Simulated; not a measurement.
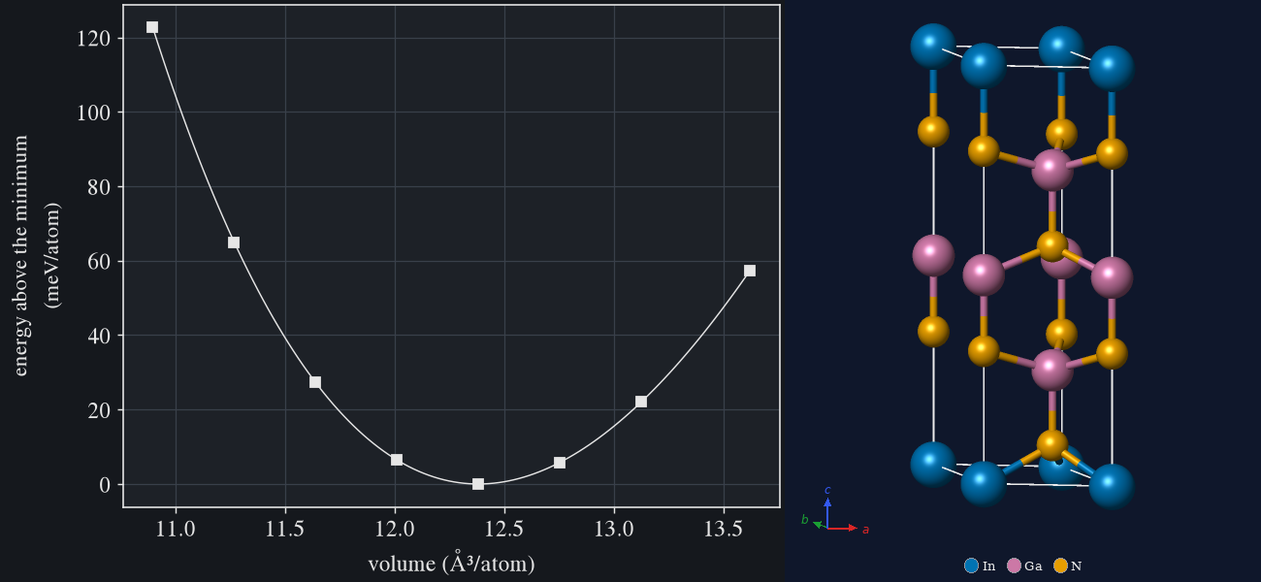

The picture above shows the energy above the minimum against volume for InGa₃N₄, space group P3m1 (No. 156). The conventional cell is drawn beside the plot.

Starting cell:
```xyz
8
Lattice="3.2669 0.0000 0.0000 -1.6334 2.8292 0.0000 0.0000 0.0000 10.7188" Properties=species:S:1:pos:R:3 pbc="T T T"
In    0.0000    0.0000   10.6992
Ga    1.6334    0.9431    2.7814
Ga    1.6334    0.9431    7.9073
Ga    0.0000    0.0000    5.3429
N     1.6334    0.9431    0.8586
N     1.6334    0.9431    5.9594
N     0.0000    0.0000    3.3955
N     0.0000    0.0000    8.5226
```

Computed with an electronic-structure code: third-order Birch-Murnaghan fit to density functional energies at scaled volumes of the given relaxed cell, shape and atoms relaxed at each volume (as far as symmetry leaves them free); energies count from the fitted minimum; plane waves with PAW datasets, Γ-centred k mesh. Level: r2SCAN, no spin polarisation.

- wave cutoff: 500 eV
- k mesh: 12×12×4
- occupations: Gaussian
- smearing width: 0.02 eV

From this curve and the settings, what does the calculation give for the pressure and gap on the k mesh at the same points?

The pressure falls from 29.62 GPa at volume 10.898 Å³/atom to −13.60 GPa at 13.622 Å³/atom, and changes sign near 12.38 Å³/atom. The gap on the k mesh stays open and runs from 1.478 eV at volume 10.898 Å³/atom to 0.705 eV at 13.622 Å³/atom.

```tsv
volume (Å³/atom)	pressure (GPa)	gap on the k mesh (eV)
10.898	29.62	1.478
11.269	20.34	1.382
11.641	12.44	1.282
12.012	5.72	1.178
12.384	-0.01	1.071
12.755	-4.89	0.962
13.127	-9.03	0.852
13.622	-13.60	0.705
```

Wall-clock times with 8 atoms in the input, where recorded: r2SCAN fixed-volume relaxation (7 runs), 44 to 98 s each on 2 threads of Intel Xeon 6975P-C (Granite Rapids); r2SCAN cell relaxation, 2.7 min on 2 threads of AMD EPYC 7R43 (Zen 3). Launch command: `dft run input.yaml --threads 2 --pin off --max-ram 5120MiB --backend cpu --events-out ev --progress --plain --runs-dir out`. Each time covers all that its run computed. The hosts were shared, so the times are rough. The program was a development build.
